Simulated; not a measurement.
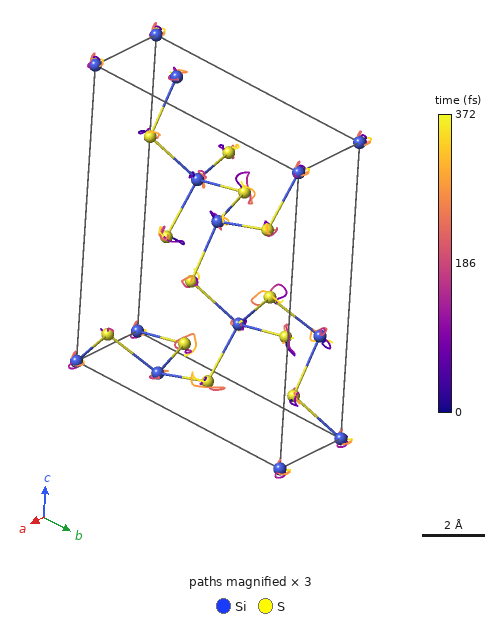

A Born-Oppenheimer molecular dynamics run of an 18-atom cell of SiS2 (set up in I-42d), 372 fs long. Lines trace each atom's path, coloured by time; spheres stand at the starting positions. The excursions are magnified 3 times. Seen slightly off an axis in the simulation cell.

The calculation used DFT PBE, scalar-relativistic, plane waves, PAW. Set-up: plane-wave cutoff 420 eV; k-point mesh 2 × 2 × 2; Fermi-Dirac smearing 0.02 eV; Langevin thermostat and barostat (NPT); set temperature 200 K; time step 6 fs; friction 0.005 per fs; target pressure 2 GPa.

How do the atoms move?

Answer. Root-mean-square distances from the starting positions over the second half, with the common drift of all atoms taken out: S 0.11 Å, Si 0.08 Å. That is small against the typical shortest distance between atoms in the first frame, about 2.1 Å: the atoms vibrate about their sites and the arrangement holds. Over the second half the temperature averages 191 K (spread ±23 K). The potential energy in the second half lies on average 19.0 meV per atom above the first frame. The mean pressure there is 2.0 GPa. The volume ends +2.0 % from the start. The conserved quantity stays between 0 and 1 meV per atom of its start. A straight-line fit has a slope that amounts to −0.19 meV per atom over 372 fs (0.9 % of the mean kinetic energy), and the ripple about it is 4.0 % of the kinetic energy's fluctuation. With a drift under 2 % and a ripple under 7 %, the integration is accurate. The time step of 6 fs is long for the fastest vibrations here (lightest element silicon).

The PBE dynamics run behind this (18 atoms in its input) took 98 s on 4 threads (processor not recorded). Launch command: `dft run input.yaml --threads 4 --pin off --max-ram 5120MiB --backend cpu --events-out ev --progress --plain --runs-dir out`. The program was a development build.
